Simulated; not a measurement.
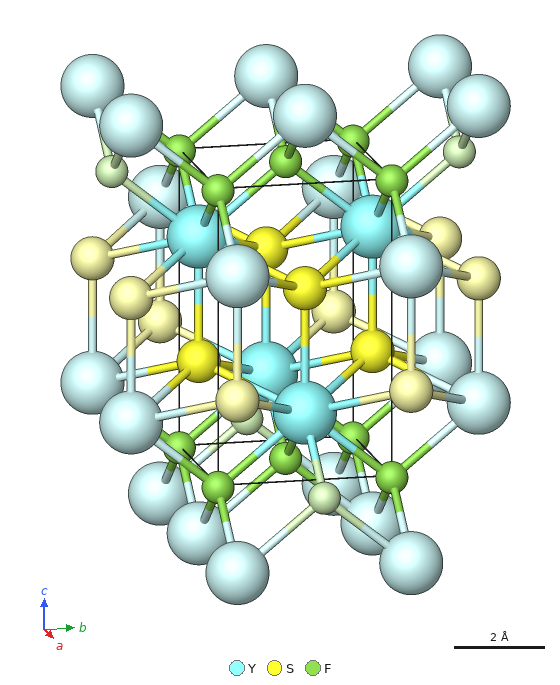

Structure drawing (ball-and-stick), viewed slightly off an axis. The lines enclose the conventional unit cell; boundary atoms appear with their images. Atoms of adjacent cells appear where they bond to atoms in the box, in fainter colours.

YSF, space group Pmmn (No. 59), a = 3.777 Å, b = 3.981 Å, c = 6.820 Å, α = 90.00°, β = 90.00°, γ = 90.00°. The model was built from a structure listed in the Materials Project. The cell was then strained or its atoms displaced on purpose. The program was used for an electronic-structure calculation on it.

This one geometry was computed with an electronic-structure code (DFT, plane waves, PAW) at three levels of theory: PBE, HSE06 and r2SCAN. It was relaxed with r2SCAN and then strained.

Q: Which level gives the highest pressure at this volume, and what does that say about its equilibrium volume?

A: Highest: PBE (-3.5 GPa), which points to the largest equilibrium volume. Lowest, with the smallest volume: HSE06 (-5.4 GPa) and r2SCAN (-5.2 GPa). Levels within 0.5 GPa of each other can't be told apart.

Q: How does the band gap change with the level of theory?

A: PBE: a gap of 1.34 eV, direct; r2SCAN: a gap of 1.76 eV, direct; HSE06: a gap of 2.28 eV, direct.

Q: Collect the results in a table.

A:
| level | cutoff (eV) | k-mesh of the run's cell | gap (eV) | pressure (GPa) |
| --- | --- | --- | --- | --- |
| PBE | 420 | 8×8×4 | 1.34 | -3.5 |
| HSE06 | 420 | 4×4×2 | 2.28 | -5.4 |
| r2SCAN | 500 | 8×8×4 | 1.76 | -5.2 |

Gaps are taken on the k-mesh, the band path or extra points of each run.

Wall time of the runs with 6 atoms in the input: PBE single point, 3.9 s; r2SCAN single point, 7.8 s; HSE06 single point, 32 s. They ran on 4 threads of Arm Neoverse V2. Launch command: `dft run input.yaml --threads 4 --pin off --max-ram 4608MiB --backend cpu --events-out ev --progress --plain --runs-dir out`. The times give a sense of scale, and aren't a controlled comparison. The hosts were shared, so the times are rough. The program was a development build.
